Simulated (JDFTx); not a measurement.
## Energy of Na along an even scaling of the cell

System: Na (P6₃/mmc, 2 atoms in the cell).
Method: Kohn-Sham DFT of a periodic cell, PBE, PseudoDojo-SR-PBE-0.5-standard, no spin polarisation (JDFTx 1.7.0 (patched build)).

The 7 runs differ only in the geometry, by an even scaling of the cell at fixed fractional positions. The structure derives from an entry of the Crystallography Open Database.

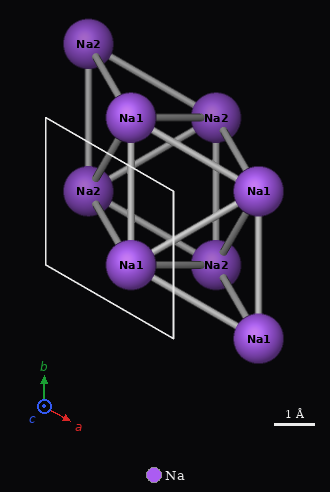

Figure 1. The structure of run 4 (ball-and-stick view of the cell of the calculation, repeated 2 × 2 × 1, along the c axis; atoms are numbered from 1 in the order of the input).

**Input of run 4**
```
lattice \
    7.1185983115    -3.5592991557     0.0000000000 \
    0.0000000000     6.1648869771     0.0000000000 \
    0.0000000000     0.0000000000    11.6293745709
coords-type Lattice
ion Na     0.6666666667     0.3333333333     0.7500000000 1
ion Na     0.3333333333     0.6666666667     0.2500000000 1

ion-species pseudo/Na.upf
elec-cutoff 44 352
elec-ex-corr gga-PBE
kpoint-folding 8 8 5
elec-smearing Fermi 0.0018374661
elec-n-bands 15
electronic-SCF nIterations 100 energyDiffThreshold 1e-09
electronic-minimize nIterations 30 energyDiffThreshold 1e-7
forces-output-coords Cartesian

dump-name run.$VAR
dump End Ecomponents EigStats BandEigs Kpoints Forces Stress
```

Command:
```bash
jdftx -c 1 -i Na.in -o Na.out
```

Run 5 differs from it as follows:
```diff
-    7.1185983115    -3.5592991557     0.0000000000 \
-    0.0000000000     6.1648869771     0.0000000000 \
-    0.0000000000     0.0000000000    11.6293745709
+    7.1657427205    -3.5828713604     0.0000000000 \
+    0.0000000000     6.2057152331     0.0000000000 \
+    0.0000000000     0.0000000000    11.7063925410
```

**Results, with one run withheld**

| run | volume per atom (Å³) | free energy per atom, from the lowest run given (meV) | pressure (GPa) |
| --- | --- | --- | --- |
| 1 | 35.545 | 1.84 | 0.37 |
| 2 | 36.301 | 0.51 | 0.19 |
| 3 | 37.057 | 0.00 | 0.02 |
| 4 | 37.814 | 0.30 | −0.13 |
| 5 | 38.570 | ? | ? |
| 6 | 39.326 | 2.77 | −0.39 |
| 7 | 40.083 | 4.89 | −0.51 |

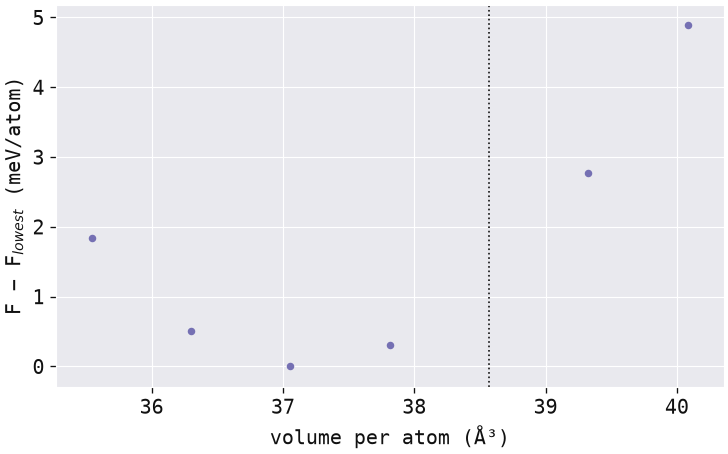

Figure 2. Free energy per atom of the runs given; the dotted line marks run 5.

Fit the runs given and predict run 5.

A cubic polynomial in V^(−2/3) (the Birch–Murnaghan form), fitted to the 6 runs given, misses them by at most 0.02 meV per atom. With x = V^(−2/3) − 0.08905 Å⁻², it reads F = 0.15257 − 378.59 x + 2.4988e+05 x² + 4.1663e+05 x³ (meV per atom). At run 5 it gives 1.23 meV per atom, and the run itself gives 1.23. The slope of the fit gives a pressure −dF/dV of −0.27 GPa there, and the run prints −0.25 GPa. The fit has its minimum at 37.157 Å³ per atom, where V d²F/dV² gives 7.75 GPa. Cell shape and fractional positions are held, so this is the stiffness under even scaling; the relaxed bulk modulus wasn't computed.

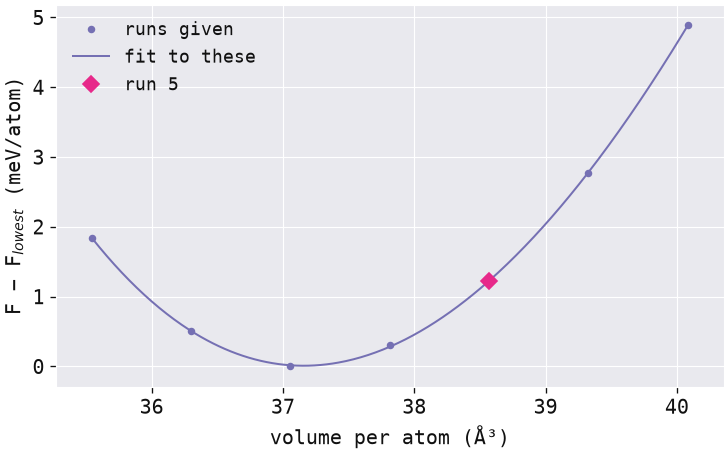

Figure 3. The fit and the withheld run.

**Some lines of the output (run 5)**
```
[...]
unit cell volume = 520.566
     Etot =      -91.4277936746026967
        F =      -91.4280422757047972
	HOMO-LUMO gap: +0.006169
	Optical gap  : +0.028075 at state 11 ( [ +0.000000 +0.375000 +0.400000 ] spin 0 )
```

Time and hardware: 7 timed runs behind this (PBE equation of state; inputs of 2 atoms) took 1.9 to 2.2 min of wall time each (median 2.1 min), on one thread of Arm Neoverse V1. The hosts were shared with other jobs, which can slow a run.
